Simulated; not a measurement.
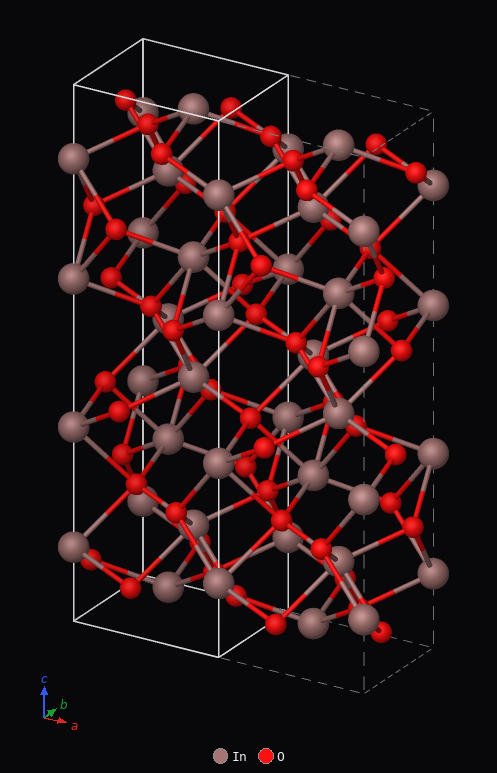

Drawn in the ball-and-stick manner and seen from a general direction. The conventional unit cell (solid box) is repeated to 2×1×1 cells. Cell: a = 5.369 Å, b = 5.369 Å, c = 13.486 Å, α = 90.00°, β = 90.00°, γ = 120.00°.

Describe the arrangement of the atoms.

Formula: In$_{2}$O$_{3}$. The atoms follow space group R-3c (No. 167); the Bravais lattice is rhombohedral (trigonal R). The arrangement is known as corundum. Cell content 12 In, 18 O; Z = 6. Each In atom has six O at about 2.0 to 2.2 Å around it. The O atoms are each bonded to four In at about 2.0 to 2.2 Å. Some metal-metal contacts may not be counted. The bonds build a three-dimensional framework.

Starting structure: a structure based on an entry of the Crystallography Open Database. It was relaxed at fixed volume with DFT r2SCAN, scalar-relativistic, plane waves, PAW.

At this level of theory the run's own cell isn't at rest (compressed, at 28 GPa), so its distances can differ from those at equilibrium, the more so the softer the solid.

The r2SCAN fixed-volume relaxation behind this (10 atoms in its input) took 22 s of wall time on 2 threads of AMD EPYC 9R45 (Zen 5), with a peak memory of 0.98 GiB. The host was shared, so the time is rough. The program was a development build.
